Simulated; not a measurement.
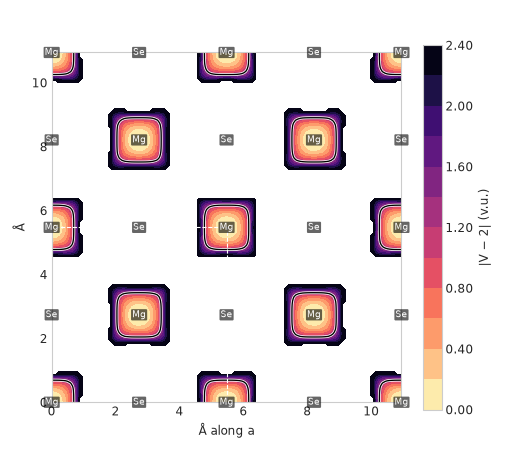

Bond-valence mismatch |V − 2| for Mg2+ in MgSe in space group Fm-3m on the section y = 0.000 (parallel to a and c; the dashed line is one cell); the black line is the 1.2 v.u. contour, and values above the scale's top are cut off.

At each point the valence sum V of a Mg2+ ion is computed from the anions within 5 Å (s = exp((R0 − d)/b), R0 fitted to published crystal structures with b = 0.37 Å; R0: Mg2+–Se 2.317 Å). The other Mg2+ ions are ignored. This is an empirical screen for pathways, not an energy calculation.

Source of the atomic positions: a calculation's input that goes back to an entry of the Crystallography Open Database (an earlier step may have relaxed or displaced it).

```cif
data_structure
_symmetry_space_group_name_H-M 'P 1'
_symmetry_Int_Tables_number 1
_cell_length_a 5.4726
_cell_length_b 5.4726
_cell_length_c 5.4726
_cell_angle_alpha 90.000
_cell_angle_beta 90.000
_cell_angle_gamma 90.000
_cell_volume 163.90
loop_
_atom_site_label
_atom_site_type_symbol
_atom_site_fract_x
_atom_site_fract_y
_atom_site_fract_z
_atom_site_occupancy
Mg1 Mg 0.00000 0.00000 0.00000 1
Se1 Se 0.50000 0.00000 0.00000 1
Mg2 Mg 0.00000 0.50000 0.50000 1
Se2 Se 0.50000 0.50000 0.50000 1
Mg3 Mg 0.50000 0.00000 0.50000 1
Se3 Se 0.00000 0.00000 0.50000 1
Mg4 Mg 0.50000 0.50000 0.00000 1
Se4 Se 0.00000 0.50000 0.00000 1
```

### In the whole crystal, how are the regions below 1.2 v.u. connected (counting the regions that come within 0.6 Å of a Mg site)?

No path at this level: the regions are isolated pockets that do not connect across cells.

### At which mismatch do paths open?

No path opens below 1.4 v.u. These are grid estimates, good to about 0.1 v.u.

### What is the valence sum at the Mg sites themselves?

1.94 v.u., against the formal 2.

Time and hardware: the run behind this (2 atoms in its input) needed 2.2 s on 2 threads of Intel Xeon 6975P-C (Granite Rapids), with a peak memory of 0.34 GiB. The command was `dft run input.yaml --threads 2 --pin off --max-ram 3686MiB --backend cpu --events-out ev --progress --plain --runs-dir out`. The host was shared, so the time is rough. The program was a development build.
